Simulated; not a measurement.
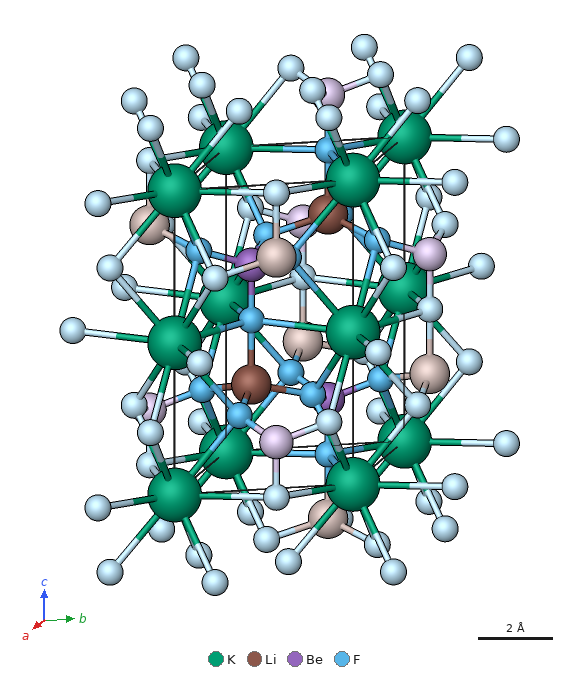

Shown here is a ball-and-stick view of the crystal, taken slightly off an axis. One conventional unit cell is framed, with atoms on its boundary repeated. The bonded neighbours beyond the faces are included, in fainter colours.

The cell measures a = 5.015 Å, b = 5.015 Å, c = 8.571 Å, α = 90.00°, β = 90.00°, γ = 120.00°.

Bonds shown: Be–F up to 1.95 Å, F–K up to 3.38 Å, F–Li up to 2.30 Å (cut-off distances).

The composition is KLiBeF₄.

> Which of the 230 space groups is it?

P6_3 (No. 173), with K on 2a, Li on 2b, Be on 2b, F on 6c and F on 2b.

> Describe the environment of the Be atoms.

Four F in a tetrahedral arrangement at about 1.5 Å.

> Does the bonding give isolated units, chains, sheets or a framework?

With all bonds counted the structure is a three-dimensional framework. Leaving out the bonds to K and Li, what remains is separate BeF4 groups.

The cell started as a structure listed in the Materials Project. Earlier steps of the study may have refined or changed the cell and positions. It was run through an electronic-structure code as a DFT input.

Run time: the run behind this (14 atoms in its input) took 23 s of wall time on one thread of Arm Neoverse N1. The command was `dft run input.yaml --threads 1 --pin off --max-ram 2560MiB --backend cpu --events-out ev --progress --plain --runs-dir out`. The host was shared, so the time is rough. The program was a development build.
